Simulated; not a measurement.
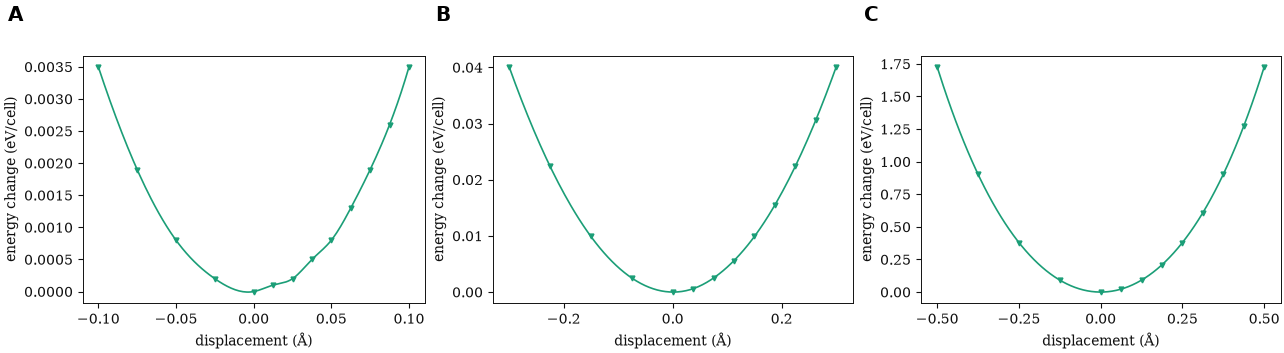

Each panel shows the energy change against displacement for one of these solids: CdS, P6_3mc (No. 186), 25.0 Å³/atom, moved element Cd, direction [1.0, 0.0, 0.0]; CsBr, Pm-3m (No. 221), 39.4 Å³/atom, moved element Br, direction [0.0, 0.0, 1.0]; TePb, Fm-3m (No. 225), 33.6 Å³/atom, moved element Te, direction [0.0, -0.70711, -0.70711].

Method: all atoms of one element of a crystal moved along a line, all else fixed, by plane-wave density functional theory with PAW datasets, free energies less that of the undisturbed cell, pressure positive in compression; scalar-relativistic. Level: PBE, no spin polarisation.

Which panel belongs to which solid?

A is TePb (energy change from 0.0000 eV/cell to 0.0035 eV/cell); B is CsBr (energy change from 0.0000 eV/cell to 0.0401 eV/cell); C is CdS (energy change from 0.00 eV/cell to 1.73 eV/cell).

For CdS, limits of the calculation: reference crystal is not relaxed.

For CsBr, limits of the calculation: reference crystal is not relaxed.

For TePb, limits of the calculation: reference crystal is not relaxed.

Time and hardware: 27 of the runs behind this (PBE single point; inputs of 2 to 4 atoms) took 2 to 54 s of wall time each (median 12 s), on one thread of Arm Neoverse V1. The hosts were shared, so the times are rough. The program was a development build.
